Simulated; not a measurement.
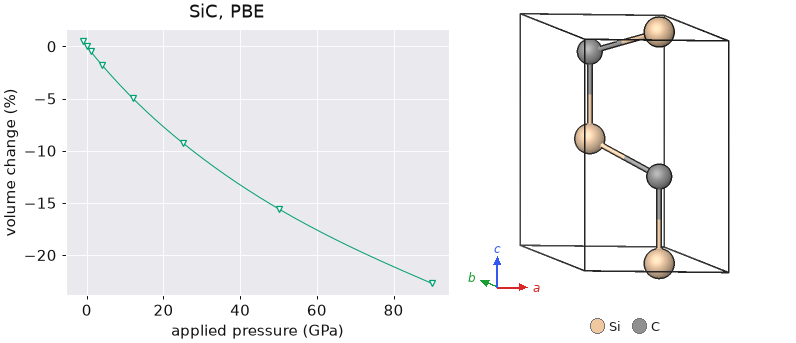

Plotted: volume change against applied pressure for SiC, space group P6_3mc (No. 186). The conventional cell is drawn beside the plot.

Structure:
```
Si C
1.0
     3.09190    0.00000    0.00000
    -1.54600    2.67770    0.00000
     0.00000    0.00000    5.07430
Si C
2 2
Direct
  0.33333 0.66667 0.49960
  0.66667 0.33333 0.99960
  0.33333 0.66667 0.87540
  0.66667 0.33333 0.37540
```

Method: volume, enthalpy and cell of a crystal along a series of hydrostatic pressures at zero temperature, keeping its symmetry; changes are against the given cell; the k mesh follows the cell and the gap; plane waves with PAW datasets, Γ-centred k mesh. Level: PBE, no spin polarisation.

```csv
setting,value
wave cutoff,420 eV
occupations,Gaussian
k mesh at zero pressure,12×12×6
smearing width at zero pressure,0.02 eV
```

From this curve and the settings, what does the calculation give for the band gap, change of a and change of c at the same points?

The band gap stays open and runs from 2.316 eV at applied pressure −1 GPa to 1.826 eV at 90 GPa. The change of a falls from 0.16 % at applied pressure −1 GPa to −8.13 % at 90 GPa. The change of c falls from 0.16 % at applied pressure −1 GPa to −8.43 % at 90 GPa.

```csv
applied pressure (GPa),band gap (eV),change of a (%),change of c (%)
-1,2.316,0.16,0.16
0,2.307,0.00,0.00
1,2.298,-0.16,-0.16
4,2.274,-0.61,-0.60
12,2.218,-1.67,-1.71
25,2.132,-3.15,-3.24
50,1.998,-5.42,-5.60
90,1.826,-8.13,-8.43
```

Limits of the calculation: far from the equilibrium volume.

Cost: 8 timed runs behind this (inputs of 4 atoms) took 7.4 to 28 s of wall time each (median 12 s), on one thread of Arm Neoverse V2 or Intel Xeon 6975P-C (Granite Rapids). Among them: PBE cell relaxation, 28 s. Launch command: `dft run input.yaml --threads 1 --pin off --max-ram 2560MiB --backend cpu --events-out ev --progress --plain --runs-dir out`. The hosts were shared, so the times are rough. The program was a development build.
